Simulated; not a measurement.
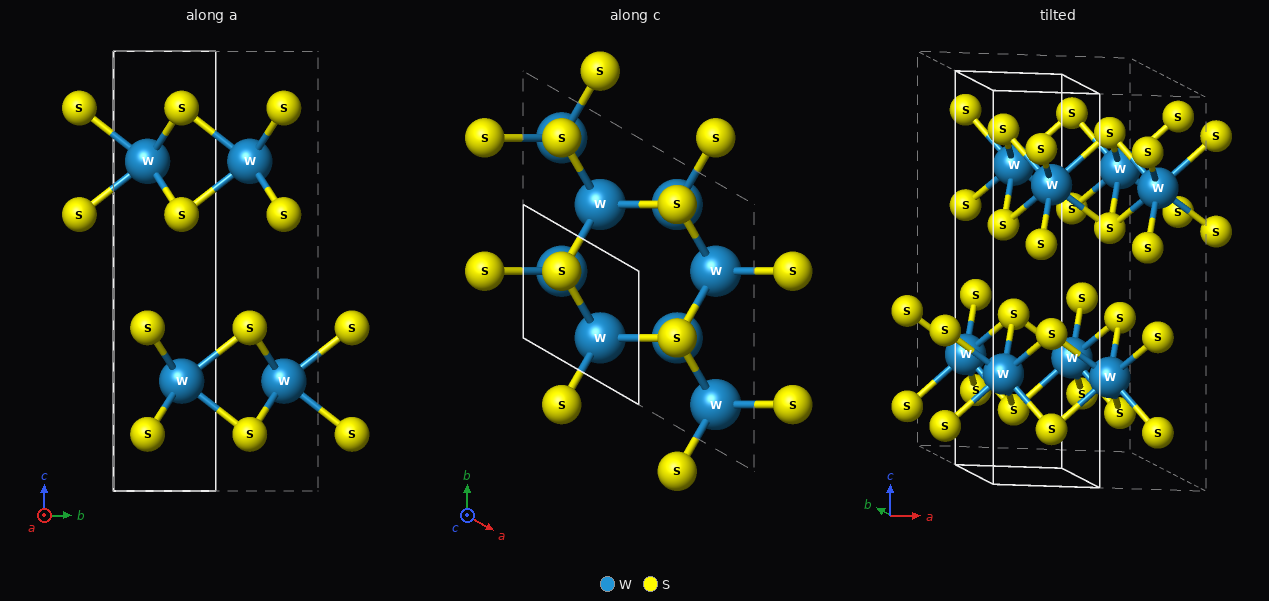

The image is a ball-and-stick drawing of a crystal, viewed along the a axis, along the c axis and slightly off an axis. The drawing covers 2×2×1 cells, and the solid lines enclose one conventional unit cell. A few atoms beyond the faces are included.

- Its composition is WS2.
- Its lattice is primitive hexagonal, its space group P6_3/mmc (No. 194).
- Its structure type: 2H molybdenite (MoS₂) type.
- Counting shared atoms by their share gives 2 W, 4 S, or 6 atoms.
- Around each W lie six S in a trigonal prismatic arrangement. S is coordinated by three W in a trigonal pyramidal arrangement. Not all metal-metal contacts are counted.
- The bonds build WS2 layers parallel to (001).

The structure comes from a structure listed in the Materials Project. The cell was then strained or its atoms displaced on purpose. A calculation with the program used it as input.

At this level of theory the run's own cell isn't at rest (stretched, at -9 GPa), so its distances can differ from those at equilibrium, the more so the softer the solid.

Time and hardware: the run behind this (6 atoms in its input, 2 SCF iterations) took 15 s of wall time on one thread of Intel Xeon at 2.7 GHz, with a peak memory of 0.44 GiB. The host was shared with other jobs. The program was a development build.
